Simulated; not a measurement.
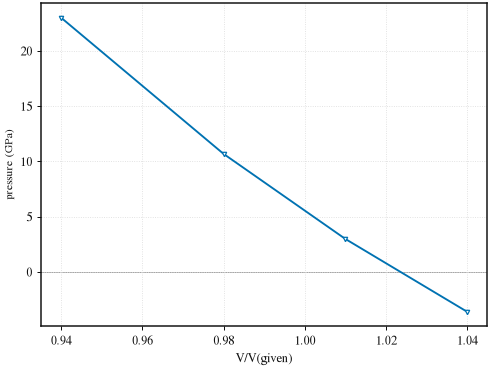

Plotted: pressure against V/V(given).

Calculation: periodic Kohn-Sham DFT of a crystal at fixed atoms, scaled to the stated factor times the given cell; pressure positive in compression. Level: PBE.

For which of these solids was it computed?
A. SrTiO₃, Pm-3m (No. 221), 11.9 Å³/atom
B. TiO₂, P4_2/mnm (No. 136), 10.4 Å³/atom
C. SnO, P4/nmm (No. 129), 17.5 Å³/atom

B, TiO₂: pressure from −3.6 GPa to 23.0 GPa. The others give: SrTiO₃, pressure from −5.4 GPa to 12.7 GPa; SnO, pressure from 0.5 GPa to 11.4 GPa.

For SnO, limits of the calculation: field gradient without spin-orbit coupling on heavy atoms; small gap, it may come from the mesh; the volumes run don't bracket the minimum of the energy, so any equilibrium value is extrapolated; shape and atomic fractions are frozen while scaling, which makes layered, chain and framework solids too stiff.

For TiO₂, limits of the calculation: shape and atomic fractions are frozen while scaling, which makes layered, chain and framework solids too stiff.

Cost: 12 timed runs behind this (inputs of 4 to 6 atoms) took 2 to 19 s of wall time each (median 6.7 s), on 1 to 2 threads of Arm Neoverse V1 or Intel Xeon Platinum 8488C (Sapphire Rapids). The hosts were shared, and the program was a development build.
